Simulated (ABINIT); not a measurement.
# Geometry relaxation of GaAs (part 2 of 2)

The same run, continued: GaAs (2 atoms in the cell); Kohn-Sham DFT of a periodic cell, LDA, JTH PAW LDA v2.0 sp, no spin polarisation (ABINIT 10.8.3); cutoff 462.59 eV, 6×6×6 k-mesh, fermi-dirac of 0.05 eV. The structure derives from an entry of the Crystallography Open Database.

Geometry of the input (Å; fractional positions):
```
0.0000  2.8268  2.8268
2.8268  0.0000  2.8268
2.8268  2.8268  0.0000
As 0.7500  0.7500  0.7500
Ga 0.0000  0.0000  0.0000
```

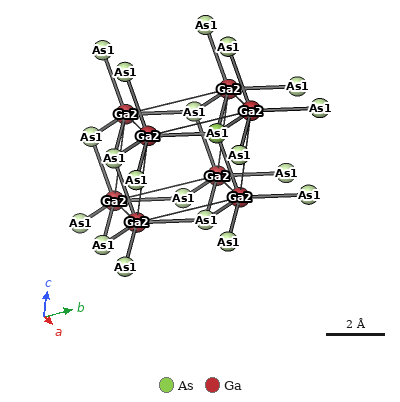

The geometry at step 2 of the log (ball-and-stick view of the cell of the calculation, seen slightly off an axis; neighbours outside the cell are drawn fainter; atoms are numbered from 1 in the order of the input).

### Log, continued
```
--- !ResultsGS
iteration_state: {dtset: 1, itime: 2, icycle: 1, }
comment   : Summary of ground state results
lattice_vectors:
- [  0.0000000,   5.3322111,   5.3322111, ]
- [  5.3322111,   0.0000000,   5.3322111, ]
- [  5.3322111,   5.3322111,   0.0000000, ]
lattice_lengths: [   7.54089,    7.54089,    7.54089, ]
lattice_angles: [ 60.000,  60.000,  60.000, ] # degrees, (23, 13, 12)
lattice_volume:   3.0321591E+02
convergence: {deltae:  1.506E-12, res2:  7.636E-12, residm:  2.075E-10, diffor: null, }
etotal    :  -8.58350022E+01
entropy   :   0.00000000E+00
fermie    :   6.77252361E-02
cartesian_stress_tensor: # hartree/bohr^3
- [  4.84979656E-05,   0.00000000E+00,   0.00000000E+00, ]
- [  0.00000000E+00,   4.84979656E-05,   0.00000000E+00, ]
- [  0.00000000E+00,   0.00000000E+00,   4.84979656E-05, ]
pressure_GPa:  -1.4269E+00
xred      :
- [  7.5000E-01,   7.5000E-01,   7.5000E-01, As]
- [ -2.3036E-32,  -1.3822E-32,   3.2251E-32, Ga]
cartesian_forces: # hartree/bohr
- [ -1.97256735E-31,  -1.82345529E-48,   1.97256735E-31, ]
- [  1.97256735E-31,   1.82345529E-48,  -1.97256735E-31, ]
force_length_stats: {min:   2.78963149E-31, max:   2.78963149E-31, mean:   2.78963149E-31, }
...

 Integrated electronic density in atomic spheres:
 ------------------------------------------------
 Atom  Sphere_radius  Integrated_density
    1        2.10392          2.77691078
    2        2.10359         11.10428997

---OUTPUT-----------------------------------------------------------------------

 Cartesian coordinates (xcart) [bohr]
  7.99831658115584E+00  7.99831658115584E+00  7.99831658115584E+00
  9.82682546790319E-32  4.91341273395160E-32 -1.96536509358064E-31
 Reduced coordinates (xred)
  7.50000000000000E-01  7.50000000000000E-01  7.50000000000000E-01
 -2.30364696937963E-32 -1.38218818162778E-32  3.22510575713148E-32
 Cartesian forces (fcart) [Ha/bohr]; max,rms= 1.97257E-31 1.61059E-31 (free atoms)
 -1.97256734518256E-31 -1.82345529107826E-48  1.97256734518256E-31
  1.97256734518256E-31  1.82345529107826E-48 -1.97256734518256E-31
 Gradient of E wrt nuclear positions in reduced coordinates (gred)
 -1.05181454029468E-30  3.87165376920898E-47  1.05181454029468E-30
  1.05181454029468E-30 -3.87165376920898E-47 -1.05181454029468E-30
 Scale of Primitive Cell (acell) [bohr]
  7.54088519014946E+00  7.54088519014946E+00  7.54088519014946E+00
 Real space primitive translations (rprimd) [bohr]
  0.00000000000000E+00  5.33221105410389E+00  5.33221105410389E+00
  5.33221105410389E+00  0.00000000000000E+00  5.33221105410389E+00
  5.33221105410389E+00  5.33221105410389E+00  0.00000000000000E+00
 Unitary Cell Volume (ucvol) [Bohr^3]=  3.03215912053764E+02
 Angles (23,13,12)= [degrees]
  6.00000000000000E+01  6.00000000000000E+01  6.00000000000000E+01
 Lengths [Bohr]
  7.54088519014946E+00  7.54088519014946E+00  7.54088519014946E+00
 Stress tensor in cartesian coordinates (strten) [Ha/bohr^3]
  4.84979656120571E-05  0.00000000000000E+00  0.00000000000000E+00
  0.00000000000000E+00  4.84979656120536E-05  0.00000000000000E+00
  0.00000000000000E+00  0.00000000000000E+00  4.84979656120554E-05
 Total energy (etotal) [Ha]= -8.58350022174846E+01

 Difference of energy with previous step (new-old):
           Absolute (Ha)=-9.13639E-05
           Relative     =-1.06441E-06

--- Iteration: ( 3/50) Internal Cycle: (1/1)
--------------------------------------------------------------------------------

---SELF-CONSISTENT-FIELD CONVERGENCE--------------------------------------------

--- !BeginCycle
iteration_state: {dtset: 1, itime: 3, icycle: 1, }
solver: {iscf: 17, nstep: 80, nline: 4, wfoptalg: 10, }
tolerances: {tolvrs: 1.00E-10, }
...

     iter   Etot(hartree)      deltaE(h)  residm     nres2
 ETOT  1  -85.844583031056    -8.584E+01 2.457E-02 1.738E+00
 ETOT  2  -85.836332834299     8.250E-03 1.397E-05 1.038E-01
 ETOT  3  -85.835333543985     9.993E-04 4.017E-04 4.823E-02
 ETOT  4  -85.835148028311     1.855E-04 6.531E-05 4.526E-03
 ETOT  5  -85.835149315324    -1.287E-06 5.313E-06 1.835E-04
 ETOT  6  -85.835150721393    -1.406E-06 9.828E-08 2.796E-05
 ETOT  7  -85.835150798424    -7.703E-08 2.239E-07 2.216E-06
 ETOT  8  -85.835150796528     1.896E-09 1.274E-08 1.496E-07
 ETOT  9  -85.835150796756    -2.278E-10 3.140E-08 6.956E-09
 ETOT 10  -85.835150796825    -6.965E-11 2.117E-09 4.295E-09
 ETOT 11  -85.835150796819     6.324E-12 6.355E-09 1.141E-10
 ETOT 12  -85.835150796821    -1.847E-12 4.243E-10 5.570E-12

 At SCF step   12       nres2   =  5.57E-12 < tolvrs=  1.00E-10 =>converged.

 Cartesian components of stress tensor (hartree/bohr^3)
  sigma(1 1)= -2.39100548E-06  sigma(3 2)=  0.00000000E+00
  sigma(2 2)= -2.39100548E-06  sigma(3 1)=  0.00000000E+00
  sigma(3 3)= -2.39100548E-06  sigma(2 1)=  0.00000000E+00

--- !ResultsGS
iteration_state: {dtset: 1, itime: 3, icycle: 1, }
comment   : Summary of ground state results
lattice_vectors:
- [  0.0000000,   5.2950707,   5.2950707, ]
- [  5.2950707,   0.0000000,   5.2950707, ]
- [  5.2950707,   5.2950707,   0.0000000, ]
lattice_lengths: [   7.48836,    7.48836,    7.48836, ]
lattice_angles: [ 60.000,  60.000,  60.000, ] # degrees, (23, 13, 12)
lattice_volume:   2.9692399E+02
convergence: {deltae: -1.847E-12, res2:  5.570E-12, residm:  4.243E-10, diffor: null, }
etotal    :  -8.58351508E+01
entropy   :   0.00000000E+00
fermie    :   7.63448607E-02
cartesian_stress_tensor: # hartree/bohr^3
- [ -2.39100548E-06,   0.00000000E+00,   0.00000000E+00, ]
- [  0.00000000E+00,  -2.39100548E-06,   0.00000000E+00, ]
- [  0.00000000E+00,   0.00000000E+00,  -2.39100548E-06, ]
pressure_GPa:   7.0346E-02
xred      :
- [  7.5000E-01,   7.5000E-01,   7.5000E-01, As]
- [ -2.0014E-31,  -1.3822E-32,   2.0935E-31, Ga]
cartesian_forces: # hartree/bohr
- [ -0.00000000E+00,  -0.00000000E+00,  -0.00000000E+00, ]
- [ -0.00000000E+00,  -0.00000000E+00,  -0.00000000E+00, ]
force_length_stats: {min:   0.00000000E+00, max:   0.00000000E+00, mean:   0.00000000E+00, }
...

 Integrated electronic density in atomic spheres:
 ------------------------------------------------
 Atom  Sphere_radius  Integrated_density
    1        2.10392          2.78155893
    2        2.10359         11.10583025

---OUTPUT-----------------------------------------------------------------------

 Cartesian coordinates (xcart) [bohr]
  7.94260603216897E+00  7.94260603216897E+00  7.94260603216897E+00
  1.03534084931304E-30  4.87918941732862E-32 -1.13292463765961E-30
 Reduced coordinates (xred)
  7.50000000000000E-01  7.50000000000000E-01  7.50000000000000E-01
 -2.00136477644912E-31 -1.38218818162778E-32  2.09351065522430E-31
 Cartesian forces (fcart) [Ha/bohr]; max,rms= 0.00000E+00 0.00000E+00 (free atoms)
 -0.00000000000000E+00 -0.00000000000000E+00 -0.00000000000000E+00
 -0.00000000000000E+00 -0.00000000000000E+00 -0.00000000000000E+00
 Gradient of E wrt nuclear positions in reduced coordinates (gred)
  0.00000000000000E+00  0.00000000000000E+00  0.00000000000000E+00
  0.00000000000000E+00  0.00000000000000E+00  0.00000000000000E+00
 Scale of Primitive Cell (acell) [bohr]
  7.48836078085314E+00  7.48836078085315E+00  7.48836078085314E+00
 Real space primitive translations (rprimd) [bohr]
  0.00000000000000E+00  5.29507068811265E+00  5.29507068811265E+00
  5.29507068811265E+00  0.00000000000000E+00  5.29507068811265E+00
  5.29507068811265E+00  5.29507068811265E+00  0.00000000000000E+00
 Unitary Cell Volume (ucvol) [Bohr^3]=  2.96923986215039E+02
 Angles (23,13,12)= [degrees]
  6.00000000000000E+01  6.00000000000000E+01  6.00000000000000E+01
 Lengths [Bohr]
  7.48836078085314E+00  7.48836078085315E+00  7.48836078085314E+00
 Stress tensor in cartesian coordinates (strten) [Ha/bohr^3]
 -2.39100547566075E-06  0.00000000000000E+00  0.00000000000000E+00
  0.00000000000000E+00 -2.39100547566422E-06  0.00000000000000E+00
  0.00000000000000E+00  0.00000000000000E+00 -2.39100547566248E-06
 Total energy (etotal) [Ha]= -8.58351507968209E+01

 Difference of energy with previous step (new-old):
           Absolute (Ha)=-1.48579E-04
           Relative     =-1.73099E-06

--- Iteration: ( 4/50) Internal Cycle: (1/1)
--------------------------------------------------------------------------------

---SELF-CONSISTENT-FIELD CONVERGENCE--------------------------------------------

--- !BeginCycle
iteration_state: {dtset: 1, itime: 4, icycle: 1, }
solver: {iscf: 17, nstep: 80, nline: 4, wfoptalg: 10, }
tolerances: {tolvrs: 1.00E-10, }
...

     iter   Etot(hartree)      deltaE(h)  residm     nres2
 ETOT  1  -85.835172071049    -8.584E+01 1.663E-06 3.867E-03
 ETOT  2  -85.835153939655     1.813E-05 3.915E-08 2.585E-04
 ETOT  3  -85.835151521415     2.418E-06 9.807E-07 1.034E-04
 ETOT  4  -85.835151120872     4.005E-07 1.577E-07 9.832E-06
 ETOT  5  -85.835151125534    -4.662E-09 1.855E-08 4.198E-07
 ETOT  6  -85.835151128467    -2.933E-09 1.272E-09 6.123E-08
 ETOT  7  -85.835151128634    -1.672E-10 3.576E-09 5.383E-09
 ETOT  8  -85.835151128631     2.913E-12 3.041E-10 3.464E-10
 ETOT  9  -85.835151128631    -3.695E-13 8.077E-10 1.570E-11

 At SCF step    9       nres2   =  1.57E-11 < tolvrs=  1.00E-10 =>converged.

 Cartesian components of stress tensor (hartree/bohr^3)
  sigma(1 1)=  9.29704459E-08  sigma(3 2)=  0.00000000E+00
  sigma(2 2)=  9.29704459E-08  sigma(3 1)=  0.00000000E+00
  sigma(3 3)=  9.29704459E-08  sigma(2 1)=  0.00000000E+00

--- !ResultsGS
iteration_state: {dtset: 1, itime: 4, icycle: 1, }
comment   : Summary of ground state results
lattice_vectors:
- [  0.0000000,   5.2967812,   5.2967812, ]
- [  5.2967812,   0.0000000,   5.2967812, ]
- [  5.2967812,   5.2967812,   0.0000000, ]
lattice_lengths: [   7.49078,    7.49078,    7.49078, ]
lattice_angles: [ 60.000,  60.000,  60.000, ] # degrees, (23, 13, 12)
lattice_volume:   2.9721183E+02
convergence: {deltae: -3.695E-13, res2:  1.570E-11, residm:  8.077E-10, diffor: null, }
etotal    :  -8.58351511E+01
entropy   :   0.00000000E+00
fermie    :   7.59417650E-02
cartesian_stress_tensor: # hartree/bohr^3
- [  9.29704459E-08,   0.00000000E+00,   0.00000000E+00, ]
- [  0.00000000E+00,   9.29704459E-08,   0.00000000E+00, ]
- [  0.00000000E+00,   0.00000000E+00,   9.29704459E-08, ]
pressure_GPa:  -2.7353E-03
xred      :
- [  7.5000E-01,   7.5000E-01,   7.5000E-01, As]
- [ -1.9368E-31,  -1.3822E-32,   2.0289E-31, Ga]
cartesian_forces: # hartree/bohr
- [ -9.92880870E-32,  -2.97864261E-31,   2.97864261E-31, ]
- [  9.92880870E-32,   2.97864261E-31,  -2.97864261E-31, ]
force_length_stats: {min:   4.32786737E-31, max:   4.32786737E-31, mean:   4.32786737E-31, }
...

 Integrated electronic density in atomic spheres:
 ------------------------------------------------
 Atom  Sphere_radius  Integrated_density
    1        2.10392          2.78289532
    2        2.10359         11.10668641

---OUTPUT-----------------------------------------------------------------------

 Cartesian coordinates (xcart) [bohr]
  7.94517176399166E+00  7.94517176399166E+00  7.94517176399166E+00
  1.00146452665006E-30  4.88076556141868E-32 -1.09907983787843E-30
 Reduced coordinates (xred)
  7.50000000000000E-01  7.50000000000000E-01  7.50000000000000E-01
 -1.93677692238164E-31 -1.38218818162778E-32  2.02892280115683E-31
 Cartesian forces (fcart) [Ha/bohr]; max,rms= 2.97864E-31 2.49870E-31 (free atoms)
 -9.92880869858862E-32 -2.97864260957659E-31  2.97864260957659E-31
  9.92880869858862E-32  2.97864260957659E-31 -2.97864260957659E-31
 Gradient of E wrt nuclear positions in reduced coordinates (gred)
  2.24407745020843E-46 -1.05181454029468E-30  2.10362908058936E-30
 -2.24407745020843E-46  1.05181454029468E-30 -2.10362908058936E-30
 Scale of Primitive Cell (acell) [bohr]
  7.49077977601385E+00  7.49077977601385E+00  7.49077977601385E+00
 Real space primitive translations (rprimd) [bohr]
  0.00000000000000E+00  5.29678117599444E+00  5.29678117599444E+00
  5.29678117599444E+00  0.00000000000000E+00  5.29678117599444E+00
  5.29678117599444E+00  5.29678117599444E+00  0.00000000000000E+00
 Unitary Cell Volume (ucvol) [Bohr^3]=  2.97211828809734E+02
 Angles (23,13,12)= [degrees]
  6.00000000000000E+01  6.00000000000000E+01  6.00000000000000E+01
 Lengths [Bohr]
  7.49077977601385E+00  7.49077977601385E+00  7.49077977601385E+00
 Stress tensor in cartesian coordinates (strten) [Ha/bohr^3]
  9.29704458731140E-08  0.00000000000000E+00  0.00000000000000E+00
  0.00000000000000E+00  9.29704458765834E-08  0.00000000000000E+00
  0.00000000000000E+00  0.00000000000000E+00  9.29704458765834E-08
 Total energy (etotal) [Ha]= -8.58351511286313E+01

 Difference of energy with previous step (new-old):
           Absolute (Ha)=-3.31810E-07
           Relative     =-3.86567E-09

 At Broyd/MD step   4, gradients are converged :
  max grad (force/stress) = 9.2970E-06 < tolmxf= 2.0000E-05 ha/bohr (free atoms)

================================================================================

 ----iterations are completed or convergence reached----

 Mean square residual over all n,k,spin=   39.735E-13; max=  80.768E-11
 reduced coordinates (array xred) for    2 atoms
       0.750000000000      0.750000000000      0.750000000000
      -0.000000000000     -0.000000000000      0.000000000000
 rms dE/dt=  1.9203E-30; max dE/dt=  2.1036E-30; dE/dt below (all hartree)
    1      -0.000000000000      0.000000000000      0.000000000000
    2      -0.000000000000      0.000000000000     -0.000000000000

 cartesian coordinates (angstrom) at end:
    1      4.20440383136206     4.20440383136206     4.20440383136206
    2      0.00000000000000     0.00000000000000    -0.00000000000000

 cartesian forces (hartree/bohr) at end:
    1     -0.00000000000000    -0.00000000000000     0.00000000000000
    2      0.00000000000000     0.00000000000000    -0.00000000000000
 frms,max,avg= 2.4986954E-31 2.9786426E-31   0.000E+00  0.000E+00  0.000E+00 h/b

 cartesian forces (eV/Angstrom) at end:
    1     -0.00000000000000    -0.00000000000000     0.00000000000000
    2      0.00000000000000     0.00000000000000    -0.00000000000000
 frms,max,avg= 1.2848808E-29 1.5316796E-29   0.000E+00  0.000E+00  0.000E+00 e/A
 length scales=  7.490779776014  7.490779776014  7.490779776014 bohr
              =  3.963949946670  3.963949946670  3.963949946670 angstroms
 Fermi (or HOMO) energy (hartree) =   0.07594   Average Vxc (hartree)=  -0.35601
 Eigenvalues (hartree) for nkpt=  16  k points:
 kpt#   1, nband= 13, wtk=  0.00463, kpt=  0.0000  0.0000  0.0000 (reduced coord)
  -0.48341   -0.48341   -0.48341   -0.48036   -0.48036   -0.41056    0.06605    0.06605
   0.06605    0.08380    0.20229    0.20229    0.20229
      occupation numbers for kpt#   1
   2.00000    2.00000    2.00000    2.00000    2.00000    2.00000    1.99088    1.99088
   1.99088    0.02739    0.00000    0.00000    0.00000
 prteigrs : prtvol=0 or 1, do not print more k-points.

--- !EnergyTerms
iteration_state     : {dtset: 1, itime: 4, icycle: 1, }
comment             : Components of total free energy in Hartree
kinetic             :  7.27479093154567E+00
hartree             :  2.84948839219419E+01
xc                  : -7.98202237330147E+00
Ewald energy        : -4.69018298785562E+01
psp_core            :  3.53184803612418E+00
local_psp           : -7.41662432801419E+01
PAW spherical_terms :  3.91342287263622E+00
internal            : -8.58351497697516E+01
'-kT*entropy'       : -2.72705795772138E-06
total_energy        : -8.58351524968096E+01
total_energy_eV     : -2.33569348807337E+03
...

--- !EnergyTermsDC
iteration_state     : {dtset: 1, itime: 4, icycle: 1, }
comment             : '"Double-counting" decomposition of free energy'
band_energy         : -5.88526232938170E+00
Ewald energy        : -4.69018298785562E+01
psp_core            :  3.53184803612418E+00
xc_dc               : -3.16672960369957E+01
PAW spherical_terms : -4.91260819276385E+00
internal            : -8.58351484015733E+01
'-kT*entropy'       : -2.72705795772138E-06
total_energy_dc     : -8.58351511286313E+01
total_energy_dc_eV  : -2.33569345084334E+03
...

--- !EnergyTermsWithPAWCore
iteration_state     : {dtset: 1, itime: 4, icycle: 1, }
comment             : 'Components of total free energy, including PAW core contributions'
Total energy        : -4.19922756477209E+03
Total energy DC     : -4.19922756340391E+03
Total energy (eV)   : -1.14266803199783E+05
Total energy DC (eV): -1.14266803162553E+05
...

 Cartesian components of stress tensor (hartree/bohr^3)
  sigma(1 1)=  9.29704459E-08  sigma(3 2)=  0.00000000E+00
  sigma(2 2)=  9.29704459E-08  sigma(3 1)=  0.00000000E+00
  sigma(3 3)=  9.29704459E-08  sigma(2 1)=  0.00000000E+00

-Cartesian components of stress tensor (GPa)         [Pressure= -2.7353E-03 GPa]
- sigma(1 1)=  2.73528495E-03  sigma(3 2)=  0.00000000E+00
- sigma(2 2)=  2.73528495E-03  sigma(3 1)=  0.00000000E+00
- sigma(3 3)=  2.73528495E-03  sigma(2 1)=  0.00000000E+00

== END DATASET(S) ==============================================================
================================================================================

 -outvars: echo values of variables after computation  --------
            acell      7.4907797760E+00  7.4907797760E+00  7.4907797760E+00 Bohr
           etotal     -8.5835151129E+01
            fcart     -9.9288086986E-32 -2.9786426096E-31  2.9786426096E-31
                       9.9288086986E-32  2.9786426096E-31 -2.9786426096E-31
            rprim      0.0000000000E+00  7.0710678119E-01  7.0710678119E-01
                       7.0710678119E-01  0.0000000000E+00  7.0710678119E-01
                       7.0710678119E-01  7.0710678119E-01  0.0000000000E+00
           strten      9.2970445873E-08  9.2970445877E-08  9.2970445877E-08
                       0.0000000000E+00  0.0000000000E+00  0.0000000000E+00
           xangst      4.2044038314E+00  4.2044038314E+00  4.2044038314E+00
                       5.2995220467E-31  2.5827899051E-32 -5.8160800277E-31
             xred      7.5000000000E-01  7.5000000000E-01  7.5000000000E-01
                      -1.9367769224E-31 -1.3821881816E-32  2.0289228012E-31
 Calculation completed.
```

### Trajectory as extended XYZ (Å, eV, eV/Å), 4 frames, from step=0 to step=3
```
2
Lattice="0.0000 2.8268 2.8268 2.8268 0.0000 2.8268 2.8268 2.8268 0.0000" Properties=species:S:1:pos:R:3:forces:R:3 step=0 energy=-2335.68691
As    4.2403    4.2403    4.2403    0.0000   0.0000   0.0000
Ga    0.0000    0.0000    0.0000    0.0000   0.0000   0.0000
2
Lattice="0.0000 2.8217 2.8217 2.8217 0.0000 2.8217 2.8217 2.8217 0.0000" Properties=species:S:1:pos:R:3:forces:R:3 step=1 energy=-2335.68940
As    4.2325    4.2325    4.2325    0.0000   0.0000   0.0000
Ga    0.0000    0.0000    0.0000    0.0000   0.0000   0.0000
2
Lattice="0.0000 2.8020 2.8020 2.8020 0.0000 2.8020 2.8020 2.8020 0.0000" Properties=species:S:1:pos:R:3:forces:R:3 step=2 energy=-2335.69344
As    4.2030    4.2030    4.2030    0.0000   0.0000   0.0000
Ga    0.0000    0.0000    0.0000    0.0000   0.0000   0.0000
2
Lattice="0.0000 2.8029 2.8029 2.8029 0.0000 2.8029 2.8029 2.8029 0.0000" Properties=species:S:1:pos:R:3:forces:R:3 step=3 energy=-2335.69345
As    4.2044    4.2044    4.2044    0.0000   0.0000   0.0000
Ga    0.0000    0.0000    0.0000    0.0000   0.0000   0.0000
```

### Summary

| quantity | value |
| --- | --- |
| outcome | converged |
| space group (tolerance 0.01 Å) | F-43m (216) |
| electrons treated | 18 |
| free energy | −2335.6935 eV |
| Fermi energy | 2.066 eV |
| gap on the k-point mesh | 0.48 eV |
| pressure | 0.00 GPa |
| final volume | 44.04 Å³ |
| largest force (length of the vector) at the end | under 0.001 eV/Å |
| final cell | a = 3.964 Å, b = 3.964 Å, c = 3.964 Å, α = 60.00°, β = 60.00°, γ = 60.00° |
| hardware | 1 thread of Arm Neoverse N1, 54 GiB of memory available, shared host |
